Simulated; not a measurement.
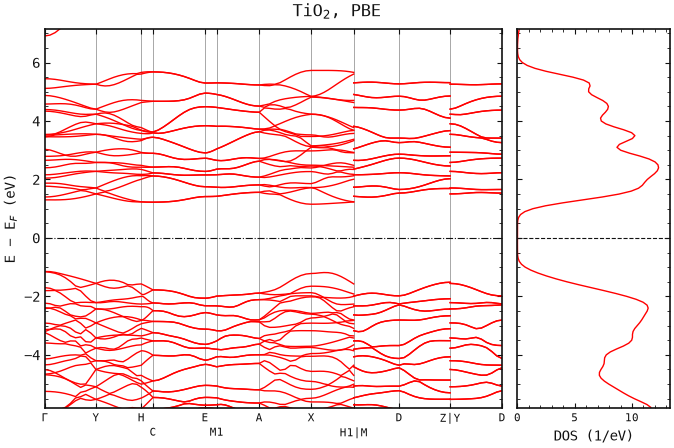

Band structure and density of states. Energies are counted from the Fermi level. The DOS curve is built from the levels of the k mesh with Gaussians 0.55 eV wide, which also blur the band edges; ripples of that width can come from the mesh.

Structure: TiO₂, space group P2_1/c (No. 14), 12 atoms in the cell; a = 4.81 Å, b = 4.87 Å, c = 5.04 Å, α = 90.00°, β = 99.86°, γ = 90.00°.

Method: PBE, built-in PAW, no spin polarisation, no spin-orbit coupling, 6×6×6 k mesh, 420 eV cutoff.

Q: What does the band structure say about the gap?

A: The bands leave a gap. The gap along this path is 2.30 eV, from the valence-band top at Γ to the conduction-band bottom at X; the smallest direct gap, between X and H1, is only slightly larger at 2.35 eV. At C the lowest conduction band lies only 0.07 eV higher. At X the top valence band lies only 0.07 eV lower.

Q: What are the direct gaps at A, D and X?

A: The direct gaps are 3.45 eV at A, 3.52 eV at D and 2.37 eV at X.

Q: How many bands meet at the valence-band top?

A: The top valence level at Γ is a single band, not degenerate (spin aside). The next level lies only 0.01 eV lower.

Q: How much do the top valence band and the lowest conduction band disperse along the path?

A: The top valence band spans 0.9 eV and the lowest conduction band 0.5 eV.

LDA, GGA and most meta-GGA functionals understate gaps. The cell is at 4 GPa in this functional. The usual form of TiO2 is rutile or anatase. In reduced coordinates of the cell that was run, Y is (0, 0, 0.5), H is (−0.431, 0, 0.577), C is (−0.5, 0, 0.5), E is (−0.5, 0.5, 0.5), M1 is (−0.569, 0.5, 0.423), A is (−0.5, 0.5, 0), X is (−0.5, 0, 0), H1 is (−0.569, 0, 0.423), M is (−0.431, 0.5, 0.577), D is (0, 0.5, 0.5) and Z is (0, 0.5, 0).

Run time: the PBE band structure behind this (12 atoms in its input) took 21 s on 4 threads of Arm Neoverse V2, with a peak memory of 1 GiB. The command was `dft run input.yaml --threads 4 --pin off --max-ram 11264MiB --backend cpu --events-out ev --progress --plain --runs-dir out`. The host was shared, and the program was a development build.
